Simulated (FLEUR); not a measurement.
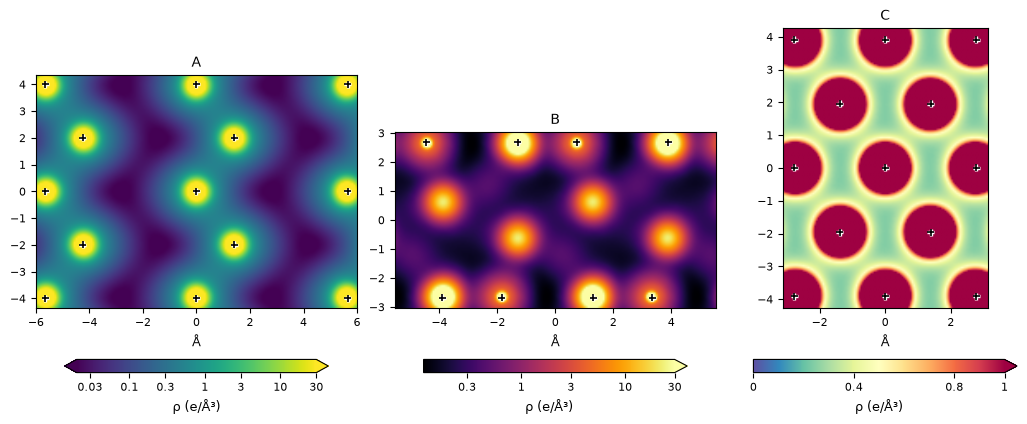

The total electron density of 3 systems, each on a plane through atoms (crosses mark nuclei in the plane).

These are results of Kohn-Sham DFT of a periodic cell, PBE, all-electron (FLEUR), not measurements.

System 1: TaN, the (011̄) plane of the conventional cell. Space group P-62m.

```cif
data_structure
_symmetry_space_group_name_H-M 'P 1'
_symmetry_Int_Tables_number 1
_cell_length_a 5.1960
_cell_length_b 5.1960
_cell_length_c 2.9110
_cell_angle_alpha 90.000
_cell_angle_beta 90.000
_cell_angle_gamma 120.000
_cell_volume 68.06
loop_
_atom_site_label
_atom_site_type_symbol
_atom_site_fract_x
_atom_site_fract_y
_atom_site_fract_z
_atom_site_occupancy
Ta1 Ta 0.00000 0.00000 0.00000 1
Ta2 Ta 0.66667 0.33333 0.50000 1
Ta3 Ta 0.33333 0.66667 0.50000 1
N1 N 0.00000 0.39285 0.00000 1
N2 N 0.60715 0.60715 0.00000 1
N3 N 0.39285 0.00000 0.00000 1
```

System 2: Ge, the (101) plane of the conventional cell. Space group Fd-3m.

System 3: Ni, the (101̄) plane of the conventional cell. Space group Im-3m; a cell that goes back to a database of computed crystals (as listed there, or changed since), not necessarily the ambient phase; spin-polarised.

```
Ni
1.0
     2.76743    0.00000    0.00000
     0.00000    2.76743    0.00000
     0.00000    0.00000    2.76743
Ni
2
Direct
  0.00000 0.00000 0.00000
  0.50000 0.50000 0.50000
```

Question: Which map belongs to which system?

Answer: Panel A is system 2, Ge: the plane holds Ge. Ge–Ge (2.45 Å): ρ is about 0.51 e/Å³ halfway. Panel B is system 1, TaN: the plane holds Ta and N. Ta–N (2.04 Å): the density is about 0.87 e/Å³ at the midpoint. Panel C is system 3, Ni: the plane holds Ni. Ni–Ni (2.40 Å): ρ at the midpoint is about 0.36 e/Å³.

Run times: 3 timed runs behind this (PBE single point) needed 48 s to 12 min of wall time each, on one thread of various Arm Neoverse and Intel Xeon processors. Launch command of the longest: `inpgen -f crystal.txt -profile fastHighL; fleur`. The hosts were shared with other jobs.
